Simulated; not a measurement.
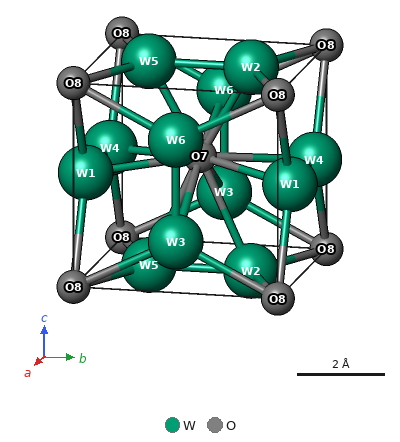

Figure 1. The structure as given in the input (ball-and-stick view of the cell of the calculation, set on other vectors, seen slightly off an axis; atoms are numbered from 1 in the order of the input).

# What a change does: single-point calculation on W$_{3}$O

System: W$_{3}$O (Pmm2, 8 atoms in the cell).
Method of run 1: DFT PBEsol, scalar-relativistic, plane waves, PAW, no spin polarisation.

The structure derives from a Materials Project entry. Text and figures count atoms from 1; the logs count them from 0 in places.

**The input, run 1**
```yaml
crystal:
  lattice:
    - [4.831349681, 0.0, 0.0]
    - [0.0, 4.831349681, 0.0]
    - [0.0, 0.0, 4.831349681]
  atoms:
    - { symbol: W, position: [0.5, 0.75, 0.0] }
    - { symbol: W, position: [0.0, 0.5, 0.75] }
    - { symbol: W, position: [0.25, 0.0, 0.5] }
    - { symbol: W, position: [0.5, 0.25, 0.0] }
    - { symbol: W, position: [0.0, 0.5, 0.25] }
    - { symbol: W, position: [0.75, 0.0, 0.5] }
    - { symbol: O, position: [0.5496755598, 0.5, 0.5] }
    - { symbol: O, position: [0.0, 0.0, 0.0] }
basis:
  ecutwfc: 420
kpoints:
  mp_grid: { grid: [8, 8, 8] }
hamiltonian:
  xc: pbesol
scf:
  occupations: { method: gaussian, width: 0.15 }
output:
  forces: true
  stress: true
  eigenvalues: true
```

Command:
```bash
dft run input.yaml --threads 2 --pin off --max-ram 5120MiB --backend cpu --events-out ev --progress --plain --runs-dir out
```

Hardware: 2 threads of Intel Xeon @ 2.50GHz (Skylake/Cascade Lake), 189 GiB of memory available, shared host.

**Output, shortened to warnings, some set-up lines, iterations and results (run 1)**
```
Basis set: ecut = 420 eV, 2205 PW (Γ), exchange–correlation on 72×72×72 points (8 copies of the dense FFT grid, shifted against one another)
Symmetry: 4 space group operations
k-points: 125 of 512 (time reversal used)
Initial density: superposition of atomic densities (neutral atoms: chi_scale 0, normalization atom), corrected by the library's trained network
[...]
SCF iter   1: F=—  HF=-62649.606782 eV  |F-HF|=—  |Δ(HF+E_count)|=         —  Δρ=3.00e-2  dr2=9.28e-1  ethr=1.77e-3  ⟨swp⟩=4.6  Hψ=26915  notcnv=0
SCF iter   2: F=—  HF=-62649.477017 eV  |F-HF|=—  |Δ(HF+E_count)|=   1.30e-1  Δρ=1.27e-2  dr2=1.78e-1  ethr=9.67e-4  ⟨swp⟩=2.0  Hψ=8945  notcnv=0  defer=27
SCF iter   3: F=—  HF=-62649.445821 eV  |F-HF|=—  |Δ(HF+E_count)|=   3.12e-2  Δρ=1.84e-3  dr2=2.18e-3  ethr=1.85e-4  ⟨swp⟩=2.0  Hψ=9419  notcnv=0  defer=27
SCF iter   4: F=—  HF=-62649.445535 eV  |F-HF|=—  |Δ(HF+E_count)|=   2.86e-4  Δρ=1.57e-4  dr2=1.84e-5  ethr=2.27e-6  ⟨swp⟩=2.3  Hψ=10028  notcnv=0  defer=27
SCF iter   5: F=—  HF=-62649.445553 eV  |F-HF|=—  |Δ(HF+E_count)|=   1.76e-5  Δρ=4.13e-5  dr2=2.53e-6  ethr=1.91e-8  ⟨swp⟩=2.2  Hψ=10744  notcnv=0  defer=122
SCF iter   6: F=—  HF=-62649.445552 eV  |F-HF|=—  |Δ(HF+E_count)|=   5.00e-7  Δρ=7.89e-6  dr2=1.15e-7  ethr=2.63e-9  ⟨swp⟩=2.0  Hψ=9598  notcnv=0  defer=127
SCF iter   7: F=-62649.445552 eV  HF=-62649.445552 eV  |F-HF|=1.96e-9  |Δ(HF+E_count)|=   2.16e-8  Δρ=1.71e-6  dr2=3.66e-9  ethr=1.04e-10  ⟨swp⟩=9.6  Hψ=26783  notcnv=0
SCF 1 converged in 7 iterations: F = -62649.445552 eV  dr2 = 3.66e-9
SCF converged after 7 iterations
Free energy (F): -62649.445552 eV
Harris-Foulkes:  -62649.445552 eV  (|F-HF|=1.96e-9)
Internal energy: -62649.368730 eV  (E = F + TS)
E sigma→0 (E₀):  -62649.407141 eV
Entropy (-TS):   -0.076822 eV (-9.603 meV/atom)
Fermi energy:    19.942043 eV
--- Per-component energies (eV) ---
  E_band       = -584.180845
  E_kinetic    = 3044.321274
  E_local      = -4417.012089  (includes V_loc(G=0)·N_el)
  E_nonlocal   = 126.119753
  E_hartree    = 1553.898118
  E_xc         = -1732.436369
  E_vxc        = -1613.094757  (∫ρ·V_xc dr)
  E_paw        = -50919.756537  (= ΣΔE_a)
  E_vpaw       = -832.316173  (= ΣTr[D̂ρ^β])
  E_aug_tail   = 0.003927  (compensation charges beyond the density's cutoff)
  E_ewald      = -10305.908137
  E_core_change = 1.401329  (= ΣΔE_core)
  E_smearing   = -0.076822  (= −TS)
  E_closure    = -0.000000  (closes the sum)
  Σ components = -62649.445552   (vs F -62649.445552, Δ=0.00e0)
--- Forces (eV/Å), atoms counted from 1 ---
  atom   1  W     -0.00914406    -0.05052705     0.00000000
  atom   2  W     -0.32384929     0.00000000     0.05454828
  atom   3  W     -0.13479104     0.00000000     0.00000000
  atom   4  W     -0.00914406     0.05052705     0.00000000
  atom   5  W     -0.32384929     0.00000000    -0.05454828
  atom   6  W     -0.17455330     0.00000000     0.00000000
  atom   7  O      1.03944188     0.00000000     0.00000000
  atom   8  O     -0.06408454     0.00000000     0.00000000
  max |Σ_I F_I| component: 2.63e-5 eV/Å
--- Stress (GPa, compression-positive) ---
       -0.305530       0.000000       0.000000
        0.000000       0.592260       0.000000
        0.000000       0.000000       0.264744
  P = ⅓ Tr σ = 0.1838 GPa (1.838 kbar)
```

For run 2 the input was changed thus:
```diff
-    - { symbol: O, position: [0.5496755598, 0.5, 0.5] }
+    - { symbol: O, position: [0.4379055502, 0.5, 0.5] }
```

What does this change do to the results?

With the same functional and potentials, run 2 lies 8.5 meV per atom lower. The pressure goes from 0.18 to 0.34 GPa. The largest force goes from 1.039 to 1.222 eV/Å. The number of SCF iterations is the same.

**Output, shortened to warnings, some set-up lines, iterations and results (run 2)**
```
Basis set: ecut = 420 eV, 2205 PW (Γ), exchange–correlation on 72×72×72 points (8 copies of the dense FFT grid, shifted against one another)
Symmetry: 4 space group operations
k-points: 125 of 512 (time reversal used)
Initial density: superposition of atomic densities (neutral atoms: chi_scale 0, normalization atom), corrected by the library's trained network
[...]
SCF iter   1: F=—  HF=-62649.671490 eV  |F-HF|=—  |Δ(HF+E_count)|=         —  Δρ=2.97e-2  dr2=9.06e-1  ethr=1.77e-3  ⟨swp⟩=4.6  Hψ=26932  notcnv=0
SCF iter   2: F=—  HF=-62649.544395 eV  |F-HF|=—  |Δ(HF+E_count)|=   1.27e-1  Δρ=1.26e-2  dr2=1.73e-1  ethr=9.44e-4  ⟨swp⟩=2.0  Hψ=8927  notcnv=0  defer=28
SCF iter   3: F=—  HF=-62649.513901 eV  |F-HF|=—  |Δ(HF+E_count)|=   3.05e-2  Δρ=1.83e-3  dr2=2.20e-3  ethr=1.81e-4  ⟨swp⟩=2.0  Hψ=9404  notcnv=0  defer=28
SCF iter   4: F=—  HF=-62649.513598 eV  |F-HF|=—  |Δ(HF+E_count)|=   3.04e-4  Δρ=1.62e-4  dr2=1.96e-5  ethr=2.29e-6  ⟨swp⟩=2.3  Hψ=9997  notcnv=0  defer=28
SCF iter   5: F=—  HF=-62649.513619 eV  |F-HF|=—  |Δ(HF+E_count)|=   2.14e-5  Δρ=4.29e-5  dr2=2.75e-6  ethr=2.05e-8  ⟨swp⟩=2.2  Hψ=10869  notcnv=0  defer=140
SCF iter   6: F=—  HF=-62649.513619 eV  |F-HF|=—  |Δ(HF+E_count)|=   5.13e-7  Δρ=8.48e-6  dr2=1.29e-7  ethr=2.86e-9  ⟨swp⟩=2.0  Hψ=9495  notcnv=0  defer=142
SCF iter   7: F=-62649.513619 eV  HF=-62649.513619 eV  |F-HF|=3.01e-9  |Δ(HF+E_count)|=   2.52e-8  Δρ=2.00e-6  dr2=5.38e-9  ethr=1.04e-10  ⟨swp⟩=9.7  Hψ=27165  notcnv=0
SCF 1 converged in 7 iterations: F = -62649.513619 eV  dr2 = 5.38e-9
SCF converged after 7 iterations
Free energy (F): -62649.513619 eV
Harris-Foulkes:  -62649.513619 eV  (|F-HF|=3.01e-9)
Internal energy: -62649.436645 eV  (E = F + TS)
E sigma→0 (E₀):  -62649.475132 eV
Entropy (-TS):   -0.076974 eV (-9.622 meV/atom)
Fermi energy:    19.941747 eV
--- Per-component energies (eV) ---
  E_band       = -584.669905
  E_kinetic    = 3044.711342
  E_local      = -4426.371953  (includes V_loc(G=0)·N_el)
  E_nonlocal   = 126.107495
  E_hartree    = 1558.245817
  E_xc         = -1732.521047
  E_vxc        = -1613.206411  (∫ρ·V_xc dr)
  E_paw        = -50919.832560  (= ΣΔE_a)
  E_vpaw       = -832.407078  (= ΣTr[D̂ρ^β])
  E_aug_tail   = 0.003939  (compensation charges beyond the density's cutoff)
  E_ewald      = -10301.181005
  E_core_change = 1.401329  (= ΣΔE_core)
  E_smearing   = -0.076974  (= −TS)
  E_closure    = 0.000000  (closes the sum)
  Σ components = -62649.513619   (vs F -62649.513619, Δ=0.00e0)
--- Forces (eV/Å), atoms counted from 1 ---
  atom   1  W      0.02493319    -0.07884452     0.00000000
  atom   2  W      0.34999823     0.00000000     0.07972592
  atom   3  W      0.23308174     0.00000000     0.00000000
  atom   4  W      0.02493319     0.07884452     0.00000000
  atom   5  W      0.34999823     0.00000000    -0.07972592
  atom   6  W      0.16758848     0.00000000     0.00000000
  atom   7  O     -1.22232253     0.00000000     0.00000000
  atom   8  O      0.07175511     0.00000000     0.00000000
  max |Σ_I F_I| component: 3.44e-5 eV/Å
--- Stress (GPa, compression-positive) ---
       -0.369839       0.000000       0.000000
        0.000000       0.882177       0.000000
        0.000000       0.000000       0.497161
  P = ⅓ Tr σ = 0.3365 GPa (3.365 kbar)
```

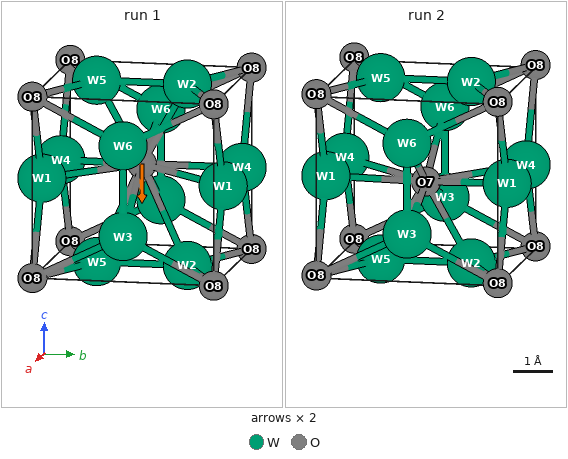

Figure 2. The two input geometries at one scale (ball-and-stick view of the cell of the calculation, set on other vectors, seen slightly off an axis). The orange arrows on the first give the shifts of the atoms relative to the cell, magnified 2 times. The atom that moves furthest is O7 (0.54 Å). W stays in place. The lattice vectors keep their values. Among the contacts that change: W2–O7 2.488 → 2.972 Å, W6–O7 2.602 → 2.848 Å, W3–O7 2.816 → 2.581 Å, W1–O7 2.711 → 2.717 Å.

**The two runs side by side**

```csv
quantity,run 1,run 2
outcome,converged,converged
free energy per atom (eV),−7831.1807,−7831.1892
"energy per atom, smearing taken to zero (eV)",−7831.1759,−7831.1844
gap on the mesh (eV),0.00,0.00
pressure (GPa),0.18,0.34
largest force (eV/Å),1.039,1.222
SCF iterations,7,7
irreducible k-points,125,125
plane waves at Γ,2205,2205
wall time (shared host),59 s,63 s
```

For both runs: Spin–orbit coupling is left out, which matters for W.
